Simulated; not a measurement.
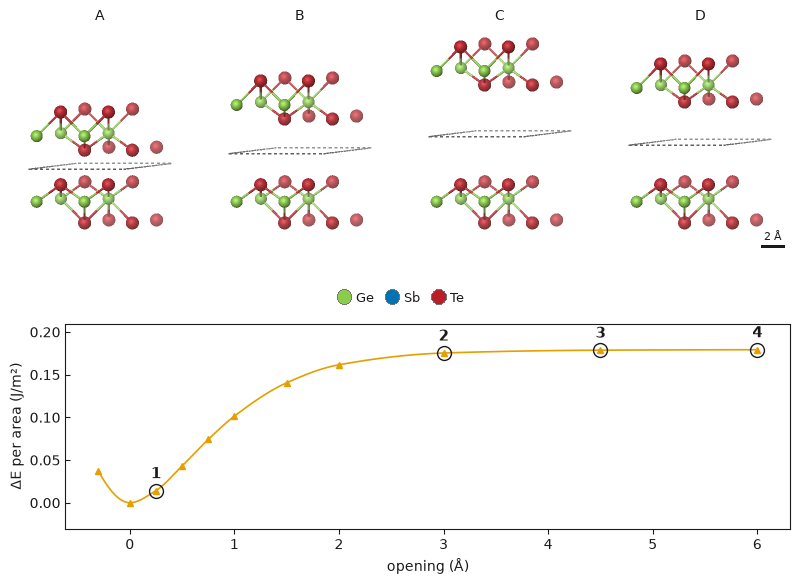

Energy scan for crystalline Ge2Sb2Te5 (P-3m1), in which the crystal is pulled apart rigidly along the normal of the (0 0 1) plane of the conventional cell, at a cut between a plane of Te below and one of Te above, 2.71 Å apart. One cut stands in each cell, which starts 17.1 Å high; nothing is relaxed, and the dashed outline marks the cut. The frames are shuffled; the numbered points of the plot belong to them. A ball-and-stick model of the layers on both sides of the cut, seen from the side, nearly along the cut plane.

These are results of DFT PBEsol, scalar-relativistic, plane waves, PAW, not measurements. Set-up: plane-wave cutoff 420 eV; k-point mesh 11 × 11 × 3; occupations gaussian; smearing width 0.15 eV; no spin polarisation. Energies (free energies at the smearing named) are counted from the relaxed crystal.

Question: Match the frames to the points.

Answer: Point 1 is frame A (the opening 0.25 Å, 0.014 J/m²); 2 is frame B (the opening 3.00 Å, 0.175 J/m²); 3 is frame D (the opening 4.50 Å, 0.179 J/m²); 4 is frame C (the opening 6.00 Å, 0.179 J/m²). At the widest opening, 6.00 Å, the energy has risen by 0.179 J/m², where the curve has levelled off: this is the ideal work of separation, the sum of the two unrelaxed surface energies of a slab 17.1 Å thick. The steepest rise lies between 0.50 Å and 0.75 Å, with a mean traction of about 1.2 GPa. Pressing the cut together by 0.30 Å costs 0.037 J/m².

Limits of the set-up: without a dispersion correction the spacing of layers or molecules that only dispersion holds together is unreliable.

Timing: 11 of the runs behind this (PBEsol single point; inputs of 9 atoms) took 23 to 34 s of wall time each (median 27 s), on 2 threads of Intel Xeon Platinum 8375C (Ice Lake). Launch command: `dft run input.yaml --threads 2 --pin off --max-ram 5120MiB --backend cpu --events-out ev --progress --plain --runs-dir out`. The hosts were shared, and the program was a development build.
